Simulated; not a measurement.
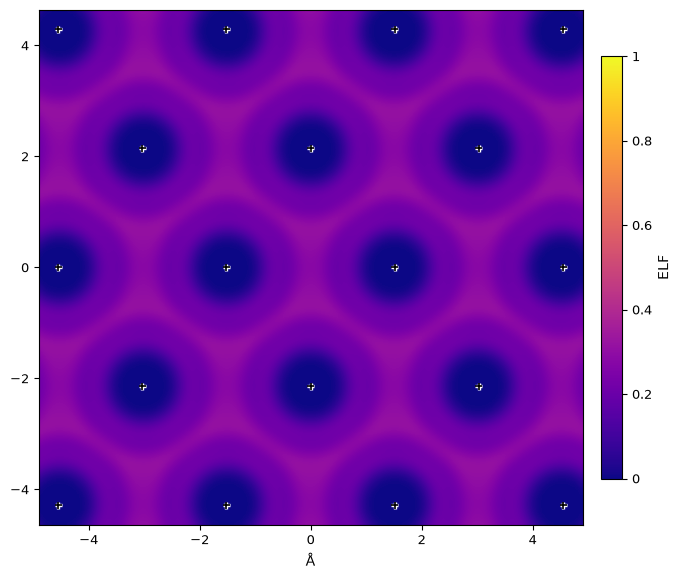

The electron localisation function on a plane through atoms (crosses mark nuclei in the plane).

These are results of an electronic-structure code, Kohn-Sham DFT of a periodic cell, PBEsol, built-in PAW, not measurements.

Candidates:
A. Mo, a = 3.10 Å, b = 3.10 Å, c = 3.10 Å, α = 90.00°, β = 90.00°, γ = 90.00°. Space group Im-3m; a cell that goes back to a database of computed crystals (as listed there, or changed since), not necessarily the ambient phase; computed pressure about 8 GPa in this cell.
B. Zn, a = 3.03 Å, b = 3.03 Å, c = 3.03 Å, α = 90.00°, β = 90.00°, γ = 90.00°. Space group Im-3m; a cell that goes back to a database of computed crystals (as listed there, or changed since), not necessarily the ambient phase.

Which candidate gave the map?

Candidate B: Zn on the (101) plane of the conventional cell, which holds Zn. Zn–Zn (2.63 Å): the ELF is about 0.30 at the midpoint: no shared electron pair shows on this line.

Wall-clock times: PBEsol single point, 0.83 s; PBEsol cell relaxation, 4 s. They ran on 2 threads of Arm Neoverse V1. The times give a sense of scale, and aren't a controlled comparison. The hosts were shared, and the program was a development build.
